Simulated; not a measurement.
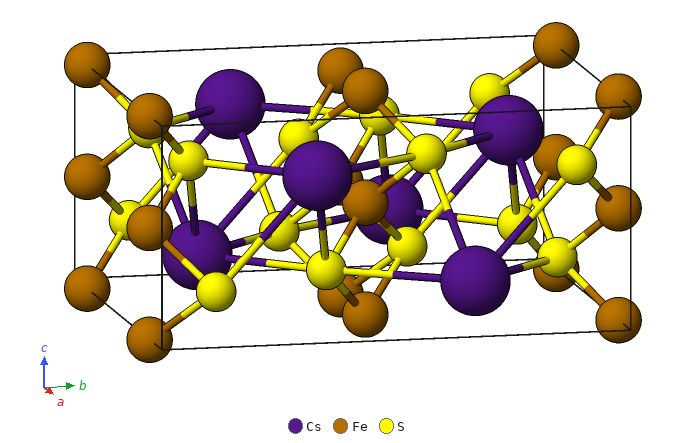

Drawn in the ball-and-stick manner and seen slightly off an axis. The wireframe shows the conventional unit cell.

Cell dimensions are a = 9.580 Å, b = 11.657 Å, c = 5.517 Å, α = 90.00°, β = 90.00°, γ = 90.00°.

Bonding distances used: Cs–S up to 4.54 Å, Fe–S up to 2.81 Å (cut-off distances).

The composition is CsFe2S3.

Q: What are the crystal system and the lattice centring?

A: Base-centred orthorhombic.

Q: What is Fe bonded to?

A: Four S in a tetrahedral arrangement at about 2.2 to 2.4 Å. Some metal-metal contacts may not be counted.

Q: What is the topology of the bonding, in broad terms?

A: With all bonds counted the structure is a three-dimensional framework. Leaving out the bonds to Cs, what remains is Fe2S3 chains along [001].

Note that this is a structure as deposited in the Crystallography Open Database, scaled to 101.9 % of the listed volume, and that it hasn't been relaxed. The program was used for an electronic-structure calculation on it.

At this level of theory the cell isn't at rest (stretched, at -6 GPa and forces up to 1.5 eV/Å), so its distances can differ from those at equilibrium, the more so the softer the solid.

The run behind this (12 atoms in its input) took 3.1 min of wall time on 2 threads of Arm Neoverse V1, with a peak memory of 1 GiB. Command: `dft run input.yaml --threads 2 --pin off --max-ram 5120MiB --backend cpu --events-out ev --progress --plain --runs-dir out`. The host was shared with other jobs. The program was a development build.
